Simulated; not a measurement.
## Band-structure calculation of Ga5CuSe8 (part 1 of 2)

- system: Ga5CuSe8 (P-42m, 14 atoms in the cell)
- method: DFT PBE, scalar-relativistic, plane waves, PAW, no spin polarisation

The structure derives from a Materials Project entry.

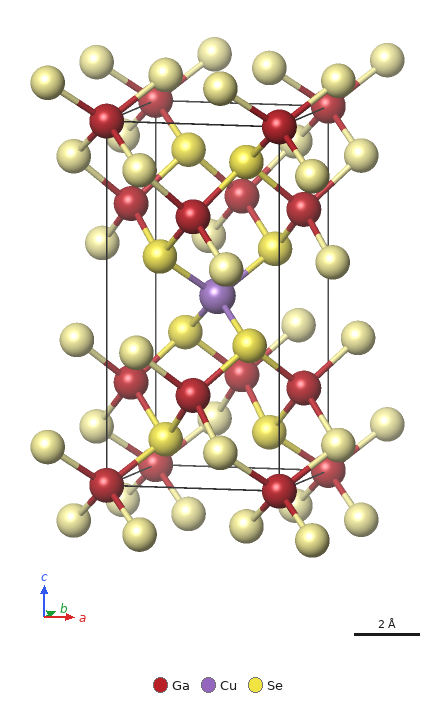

*The input geometry (ball-and-stick view of the cell of the calculation, seen slightly off an axis; neighbours outside the cell are drawn fainter).*

### The input
```yaml
crystal:
  lattice:
    - [5.5345495615, 0.0, 0.0]
    - [0.0, 5.5345495615, 0.0]
    - [0.0, 0.0, 11.3115847861]
  atoms:
    - { symbol: Ga, position: [0.0, 0.5, 0.2547719558] }
    - { symbol: Ga, position: [0.5, 0.0, 0.7452280442] }
    - { symbol: Ga, position: [0.0, 0.5, 0.7452280442] }
    - { symbol: Ga, position: [0.5, 0.0, 0.2547719558] }
    - { symbol: Ga, position: [0.0, 0.0, 0.0] }
    - { symbol: Cu, position: [0.5, 0.5, 0.5] }
    - { symbol: Se, position: [0.2660931828, 0.2660931828, 0.1159096173] }
    - { symbol: Se, position: [0.7339068172, 0.7339068172, 0.1159096173] }
    - { symbol: Se, position: [0.2660931828, 0.7339068172, 0.8840903827] }
    - { symbol: Se, position: [0.7339068172, 0.2660931828, 0.8840903827] }
    - { symbol: Se, position: [0.2404485853, 0.2404485853, 0.6184766928] }
    - { symbol: Se, position: [0.7595514147, 0.7595514147, 0.6184766928] }
    - { symbol: Se, position: [0.2404485853, 0.7595514147, 0.3815233072] }
    - { symbol: Se, position: [0.7595514147, 0.2404485853, 0.3815233072] }
basis:
  ecutwfc: 420
kpoints:
  mp_grid: { grid: [8, 8, 4] }
  band_path:
    path:
      - [[0.0, 0.0, 0.0], [0.0, 0.5, 0.0], [0.5, 0.5, 0.0], [0.0, 0.0, 0.0], [0.0, 0.0, 0.5], [0.0, 0.5, 0.5], [0.5, 0.5, 0.5], [0.0, 0.0, 0.5]]
      - [[0.0, 0.5, 0.0], [0.0, 0.5, 0.5]]
      - [[0.5, 0.5, 0.0], [0.5, 0.5, 0.5]]
    npoints: 10
hamiltonian:
  xc: pbe
scf:
  occupations: { method: gaussian, width: 0.02 }
  n_extra_bands: 35
output:
  forces: true
  stress: true
  eigenvalues: true
  populations: true
  dos: { projected: true, de: 0.02, nscf_kmesh: { grid: [12, 12, 6] } }
  bader: false
  write_density: true
  write_potential: true
  elf: true
  volumetric_format: npy
```

Run on 8 threads of Intel Xeon (Granite Rapids), 64 GiB of memory available, shared host.

Command:
```bash
dft run input.yaml --threads 8 --pin off --max-ram 22528MiB --backend cpu --events-out ev --progress --plain --runs-dir out
```

### Output
```
scf.n_extra_bands = 35 over 106 filled bands (N_el = 212.0): the run solves 141 bands
Engine: dft, x86_64-unknown-linux-gnu
Pseudopotentials: kind: paw
Pseudopotential: Ga, paw, valence charge 13, recommended cutoff 420 eV (normal), Ga.paw
Pseudopotential: Cu, paw, valence charge 19, recommended cutoff 420 eV (normal), Cu.paw
Pseudopotential: Se, paw, valence charge 16, recommended cutoff 420 eV (normal), Se.paw
Functional definition: PBE
  parameter kappa = 0.804
  parameter beta = 0.06672455060314922
  exchange = pbe_x(kappa = kappa, mu = beta*pi^2/3)
  correlation = pbe_c(beta = beta)
Crystal: 14 atoms, lattice volume = 346.488 Å³
Basis set: ecut = 420 eV, 6745 PW (Γ), exchange–correlation on 80×80×160 points (8 copies of the dense FFT grid, shifted against one another)
Bands: 141, of which v1, the nominal top of the filled ones, is band 106 counted from 1 (105 counted from 0)
Symmetry: 8 space group operations
Space group: P-42m (ITA 111), of the structure as read, at distance tolerance 7.0e-5 Å
k-points: 45 of 256 (time reversal used)
Non-local potential: Ga, projectors of the file, l = 0: 2, l = 1: 2, l = 2: 3, l = 3: 1
Non-local potential: Cu, projectors of the file, l = 0: 3, l = 1: 2, l = 2: 3, l = 3: 1
Non-local potential: Se, projectors of the file, l = 0: 2, l = 1: 2, l = 2: 3, l = 3: 1
PAW form: soft (Blöchl's): semilocal exchange-correlation on the pseudo side does not see the compensation charge
PAW one-centre angular grid: Ga, 590 points (default); XC on 64 Gauss nodes
PAW one-centre angular grid: Cu, 590 points (default); XC on 64 Gauss nodes
PAW one-centre angular grid: Se, 590 points (default); XC on 64 Gauss nodes
Initial density: superposition of atomic densities (neutral atoms: chi_scale 0, normalization atom), corrected by the library's trained network
Initial wavefunctions: pseudopotential atomic-orbital guess
Functional: x = pbe(κ = 0.804, μ = 0.2195149727645171), c = pbe(β = 0.06672455060314922)
SCF iter   1: F=—  HF=-69300.684784 eV  |F-HF|=—  |Δ(HF+E_count)|=         —  Δρ=2.39e-3  dr2=4.19e-2  ethr=1.77e-3  ⟨swp⟩=6.0  Hψ=23454  notcnv=0  defer=99
preconditioner: auto → Resta (q_TF=auto, 2.514 Å⁻¹)  ε∞=3.2  [insulator: Δε(μ)=0.422 eV  Ē_g=15.110 eV  σ=0.020 eV  W_gap=1.00  n_scr=84 (ndim 8)  ℏωp=22.2 eV  f_vac=0.102  D(μ)=0.00/eV (n_scr^D=0)  ε∞_Penn≈3.2]
SCF iter   2: F=—  HF=-69300.688650 eV  |F-HF|=—  |Δ(HF+E_count)|=   3.87e-3  Δρ=4.05e-3  dr2=4.16e-2  ethr=1.97e-5  ⟨swp⟩=2.0  Hψ=12380  notcnv=0  defer=1293
SCF iter   3: F=—  HF=-69300.682842 eV  |F-HF|=—  |Δ(HF+E_count)|=   5.81e-3  Δρ=1.14e-3  dr2=4.54e-3  ethr=1.96e-5  ⟨swp⟩=2.0  Hψ=10086  notcnv=0  defer=1293
SCF iter   4: F=—  HF=-69300.682306 eV  |F-HF|=—  |Δ(HF+E_count)|=   5.37e-4  Δρ=2.66e-4  dr2=2.82e-4  ethr=2.14e-6  ⟨swp⟩=2.0  Hψ=8726  notcnv=0  defer=1297
SCF iter   5: F=—  HF=-69300.682369 eV  |F-HF|=—  |Δ(HF+E_count)|=   6.35e-5  Δρ=1.63e-4  dr2=7.74e-5  ethr=1.33e-7  ⟨swp⟩=2.0  Hψ=7083  notcnv=0  defer=1299
SCF iter   6: F=—  HF=-69300.682265 eV  |F-HF|=—  |Δ(HF+E_count)|=   1.04e-4  Δρ=2.42e-5  dr2=2.56e-6  ethr=3.65e-8  ⟨swp⟩=2.0  Hψ=6169  notcnv=0  defer=1299
SCF iter   7: F=—  HF=-69300.682266 eV  |F-HF|=—  |Δ(HF+E_count)|=   1.54e-6  Δρ=2.08e-5  dr2=1.16e-6  ethr=1.21e-9  ⟨swp⟩=2.0  Hψ=9771  notcnv=0  defer=1299
SCF iter   8: F=—  HF=-69300.682267 eV  |F-HF|=—  |Δ(HF+E_count)|=   5.11e-7  Δρ=1.06e-5  dr2=3.19e-7  ethr=5.46e-10  ⟨swp⟩=2.0  Hψ=7836  notcnv=0  defer=1299
SCF iter   9: F=-69300.682267 eV  HF=-69300.682267 eV  |F-HF|=3.91e-9  |Δ(HF+E_count)|=   2.67e-8  Δρ=1.66e-6  dr2=1.28e-8  ethr=4.72e-11  ⟨swp⟩=14.0  Hψ=48585  notcnv=0
SCF 1 converged in 9 iterations: F = -69300.682267 eV  dr2 = 1.28e-8
  greatest PAW one-centre occupation: 1.000 electrons in one spin orbital (limit 2), on the Cu atom at site 5 (counted from 0), in its partial waves of l = 0
```

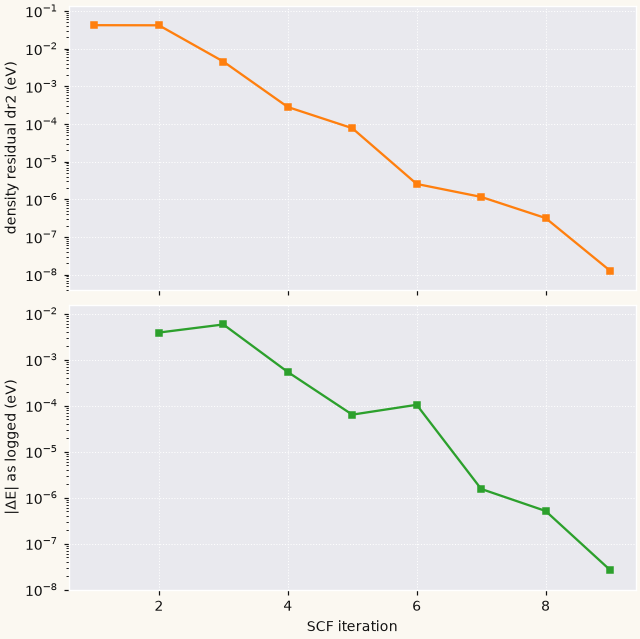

*Convergence of the self-consistent field: density residual dr2 and size of the energy change against the SCF iteration.*

The residual falls at every step.

```
NSCF: frozen V_eff on 93 k-points
NSCF: frozen V_eff on 112 k-points
SCF converged after 9 iterations
Free energy (F): -69300.682267 eV
Harris-Foulkes:  -69300.682267 eV  (|F-HF|=3.91e-9)
Internal energy: -69300.682267 eV  (E = F + TS)
E sigma→0 (E₀):  -69300.682267 eV
Fermi energy:    7.435606 eV
--- Per-component energies (eV) ---
  E_band       = -4062.302071
  E_kinetic    = 1819.032574
  E_local      = -36909.675141  (includes V_loc(G=0)·N_el)
  E_nonlocal   = -2237.486924
  E_hartree    = 17615.616851
  E_xc         = -1262.364017
  E_vxc        = -1182.561175  (∫ρ·V_xc dr)
  E_paw        = -26912.266080  (= ΣΔE_a)
  E_vpaw       = -782.843796  (= ΣTr[D̂ρ^β])
  E_aug_tail   = -0.004883  (compensation charges beyond the density's cutoff)
  E_ewald      = -21413.534646
  E_smearing   = -0.000000  (= −TS)
  E_closure    = 0.000000  (closes the sum)
  Σ components = -69300.682267   (vs F -69300.682267, Δ=0.00e0)
--- Forces (eV/Å), atoms counted from 1 ---
  atom   1  Ga     0.00000000    -0.00000000    -0.00007768
  atom   2  Ga     0.00000000     0.00000000     0.00007768
  atom   3  Ga     0.00000000     0.00000000     0.00007768
  atom   4  Ga     0.00000000    -0.00000000    -0.00007768
  atom   5  Ga     0.00000000     0.00000000     0.00000000
  atom   6  Cu     0.00000000     0.00000000     0.00000000
  atom   7  Se    -0.00004971    -0.00004971    -0.00047546
  atom   8  Se     0.00004971     0.00004971    -0.00047546
  atom   9  Se    -0.00004971     0.00004971     0.00047546
  atom  10  Se     0.00004971    -0.00004971     0.00047546
  atom  11  Se    -0.00001761    -0.00001761    -0.00035648
  atom  12  Se     0.00001761     0.00001761    -0.00035648
  atom  13  Se    -0.00001761     0.00001761     0.00035648
  atom  14  Se     0.00001761    -0.00001761     0.00035648
  max |Σ_I F_I| component: 1.41e-17 eV/Å
--- Stress (GPa, compression-positive) ---
       -0.002675       0.000000       0.000000
        0.000000      -0.002675       0.000000
        0.000000       0.000000      -0.001362
  P = ⅓ Tr σ = -0.0022 GPa (-0.022 kbar)
--- Band table (eV; the first three rows and the last of 45) ---
  k-point 0: bands = ["-104.0161", "-61.4396", "-61.4396", "-61.3570", "-40.6884", "-40.6882", "-40.6879", "-40.6879", "-40.6868", "-40.6867", "-40.6867", "-40.6865", "-40.6219", "-40.6219", "-40.6215", "-40.6215", "-40.6062", "-40.6061", "-40.6061", "-40.6058", "-40.5889", "-40.5885", "-40.5884", "-40.5884", "-40.2117", "-40.2117", "-40.2117", "-40.2114", "-40.2114", "-40.2113", "-40.2113", "-40.2113", "-40.1112", "-40.1112", "-40.1111", "-40.1110", "-40.0779", "-40.0775", "-40.0775", "-40.0775", "-40.0552", "-40.0552", "-40.0547", "-40.0547", "-8.3239", "-8.3015", "-8.3015", "-8.1835", "-8.1605", "-8.0815", "-8.0693", "-8.0693", "-8.0532", "-8.0343", "-8.0343", "-7.9515", "-7.9515", "-7.9424", "-7.9424", "-7.9144", "-7.9139", "-7.9128", "-7.9092", "-7.8898", "-7.8897", "-7.8811", "-7.8809", "-7.8662", "-7.8662", "-6.9928", "-6.3738", "-5.9110", "-5.4493", "-5.4493", "-5.2846", "-5.0105", "-5.0105", "-0.0050", "0.1151", "0.2256", "1.7942", "2.0182", "2.6798", "3.3792", "3.3792", "3.5170", "3.6463", "3.7432", "4.1184", "4.1184", "4.2160", "4.3213", "4.3213", "4.6548", "4.6548", "4.7975", "5.3985", "5.3985", "5.6381", "5.6921", "5.6921", "5.7047", "5.9189", "6.8775", "7.1647", "7.1647", "7.6106", "8.4619", "8.6694", "9.0370", "9.2177", "9.2177", "9.4461", "9.5552", "10.3681", "11.0081", "11.1418", "11.4786", "11.4786", "11.8386", "11.8386", "12.9359", "12.9886", "13.3913", "13.3913", "13.5457", "13.7594", "13.7594", "14.1371", "14.5028", "14.5656", "15.5626", "15.5626", "15.5993", "16.1451", "16.4103", "16.9990", "17.6724", "17.6741", "18.3469", "18.3469"]
  k-point 1: bands = ["-104.0161", "-61.4396", "-61.4396", "-61.3570", "-40.6884", "-40.6882", "-40.6879", "-40.6879", "-40.6868", "-40.6867", "-40.6867", "-40.6865", "-40.6219", "-40.6219", "-40.6215", "-40.6215", "-40.6062", "-40.6061", "-40.6061", "-40.6058", "-40.5889", "-40.5885", "-40.5884", "-40.5884", "-40.2117", "-40.2117", "-40.2117", "-40.2114", "-40.2114", "-40.2113", "-40.2113", "-40.2113", "-40.1112", "-40.1112", "-40.1111", "-40.1110", "-40.0779", "-40.0775", "-40.0775", "-40.0775", "-40.0552", "-40.0552", "-40.0547", "-40.0547", "-8.3239", "-8.3016", "-8.3016", "-8.1835", "-8.1605", "-8.0789", "-8.0692", "-8.0692", "-8.0566", "-8.0343", "-8.0343", "-7.9514", "-7.9514", "-7.9424", "-7.9424", "-7.9144", "-7.9139", "-7.9124", "-7.9094", "-7.8898", "-7.8896", "-7.8811", "-7.8809", "-7.8662", "-7.8662", "-6.9704", "-6.4625", "-5.7768", "-5.4492", "-5.4492", "-5.3557", "-5.0107", "-5.0107", "0.0243", "0.1531", "0.1864", "1.6568", "2.0973", "2.7914", "3.3775", "3.3895", "3.3895", "3.4600", "3.9968", "4.1030", "4.1030", "4.3439", "4.3519", "4.3519", "4.6249", "4.6249", "4.7747", "5.3034", "5.3034", "5.4043", "5.7347", "5.8105", "5.8105", "6.0205", "6.5914", "7.1232", "7.1232", "7.9983", "8.6610", "8.6964", "8.9732", "9.3499", "9.4111", "9.4111", "9.6276", "10.0007", "10.9235", "10.9453", "10.9453", "11.2851", "12.1034", "12.1034", "12.6636", "12.9311", "13.1306", "13.1306", "13.6519", "14.0218", "14.2677", "14.2677", "14.5993", "15.4449", "15.7737", "15.7737", "15.9476", "15.9886", "16.2765", "17.0891", "17.1328", "17.6605", "17.8086", "17.8086"]
```

The PBE single point behind this (14 atoms in its input) took 94 s of wall time on 8 threads of Intel Xeon 6975P-C (Granite Rapids). The machine was shared with other jobs. The program was a development build.
